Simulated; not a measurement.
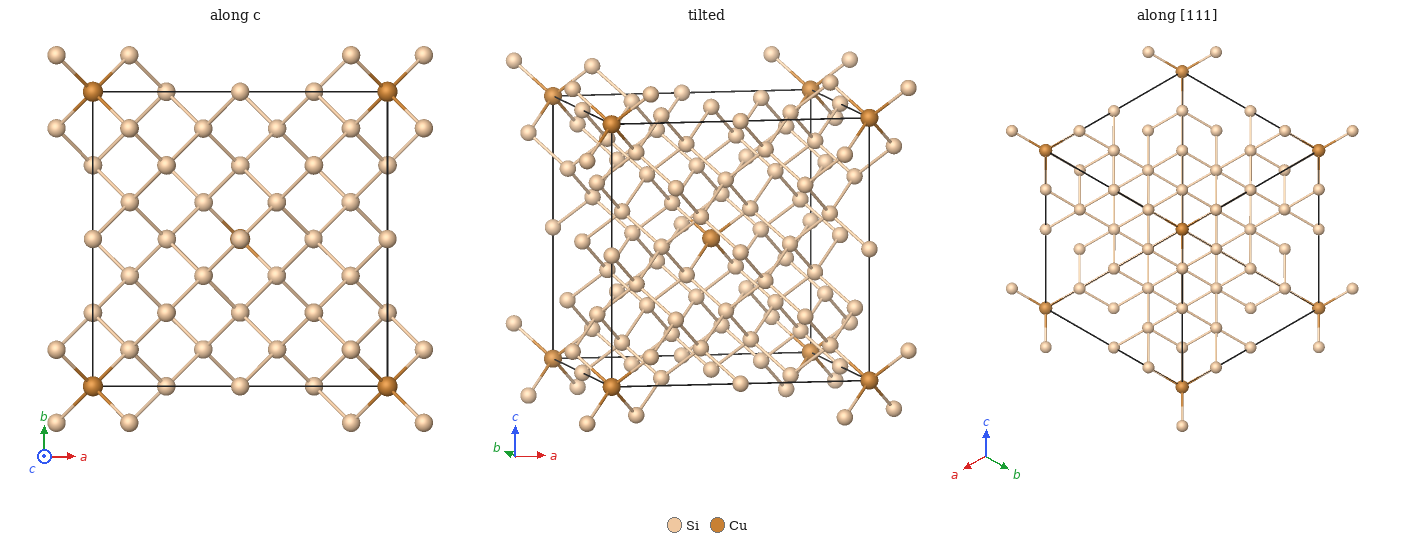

We look at a ball-and-stick model of the crystal along the c axis, slightly off an axis and along [111]. The drawn cell (a repeat of the simulation cell) is drawn as a box. Some atoms of the next cells are drawn as well. Cell: a = 10.868 Å, b = 10.868 Å, c = 10.868 Å, α = 90.00°, β = 90.00°, γ = 90.00°.

What can be read from this drawing?

It has the composition CuSi$_{31}$. Within 0.01 Å the space group is I-43m (No. 217), body-centred cubic. Atoms per cell: 64 (2 Cu, 62 Si). About every Cu there are four Si in a tetrahedral arrangement at about 2.3 Å. The bonds build a three-dimensional framework.

The structure was taken from a structure listed in the Materials Project, repeated into a supercell with a point defect put in. The atoms were relaxed in a fixed cell with the program, DFT PBEsol, scalar-relativistic, plane waves, PAW.

The PBEsol relaxation behind this (32 atoms in its input) needed 2.8 min on 4 threads of Intel Xeon Platinum 8259CL (Skylake/Cascade Lake), with a peak memory of 2.6 GiB. The host was shared, and the program was a development build.
